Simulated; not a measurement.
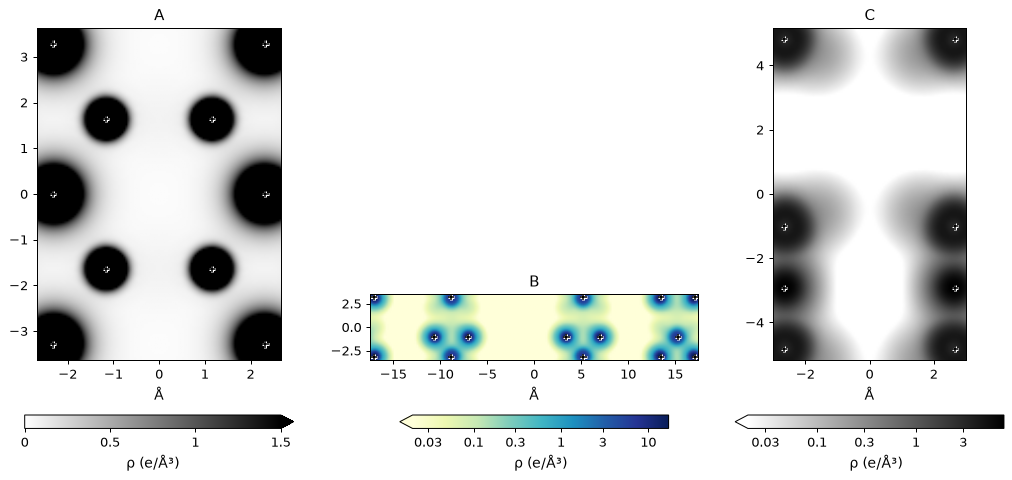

The valence pseudo-density of 3 systems, each on a plane through atoms (crosses mark nuclei in the plane).

Level of theory: Kohn-Sham DFT of a periodic cell, BLYP, built-in PAW.

System 1: Te2Mo, the (110) plane of the conventional cell. Space group P-6m2; a structure from a database of computed crystals, not necessarily the ambient phase.

```
Te Mo
1.0
     3.67590    0.00000    0.00000
    -1.83795    3.18343    0.00000
     0.00000    0.00000   34.18074
Te Mo
6 3
Direct
  0.00000 0.00000 0.05271
  0.33333 0.66667 0.34683
  0.33333 0.66667 0.75865
  0.33333 0.66667 0.24135
  0.33333 0.66667 0.65317
  0.00000 0.00000 0.94729
  0.33333 0.66667 0.00000
  0.00000 0.00000 0.29409
  0.00000 0.00000 0.70591
```

System 2: Ta2O5, the (100) plane of the conventional cell. Space group I4/mmm; a structure from a database of computed crystals, not necessarily the ambient phase.

System 3: Li2O, the (110) plane of the conventional cell. Space group Fm-3m; a structure from a database of computed crystals, not necessarily the ambient phase.

```yaml
crystal:
  lattice:
    - [4.65371, 0.00000, 0.00000]
    - [0.00000, 4.65371, 0.00000]
    - [0.00000, 0.00000, 4.65371]
  atoms:
    - { symbol: O, position: [0.00000, 0.00000, 0.00000] }
    - { symbol: O, position: [0.50000, 0.50000, 0.00000] }
    - { symbol: O, position: [0.50000, 0.00000, 0.50000] }
    - { symbol: O, position: [0.00000, 0.50000, 0.50000] }
    - { symbol: Li, position: [0.25000, 0.25000, 0.25000] }
    - { symbol: Li, position: [0.75000, 0.75000, 0.25000] }
    - { symbol: Li, position: [0.75000, 0.25000, 0.75000] }
    - { symbol: Li, position: [0.25000, 0.75000, 0.75000] }
    - { symbol: Li, position: [0.75000, 0.25000, 0.25000] }
    - { symbol: Li, position: [0.25000, 0.75000, 0.25000] }
    - { symbol: Li, position: [0.25000, 0.25000, 0.75000] }
    - { symbol: Li, position: [0.75000, 0.75000, 0.75000] }
```

Q: Match each panel to its system.

A: Panel A is system 3, Li2O: the plane holds O and Li. Li–O (2.02 Å): ρ at the midpoint is about 0.35 e/Å³. Panel B is system 1, Te2Mo: the plane holds Te and Mo. Te–Mo (2.78 Å): the density is about 0.41 e/Å³ at the midpoint. Panel C is system 2, Ta2O5: the plane holds Ta and O. Ta–O (1.91 Å): ρ is about 1.1 e/Å³ halfway.

Wall time of the runs: BLYP band structure (3 atoms), 0.57 s on 2 threads of Intel Xeon 6975P-C (Granite Rapids); BLYP cell relaxation (2 runs, 7 to 9 atoms), 16 s to 4 min each on 4 threads of Arm Neoverse V2. Launch command of the longest: `dft run input.yaml --threads 4 --pin off --max-ram 11264MiB --backend cpu --events-out ev --progress --plain --runs-dir out`. This isn't a like-for-like benchmark. The hosts were shared, and the program was a development build.
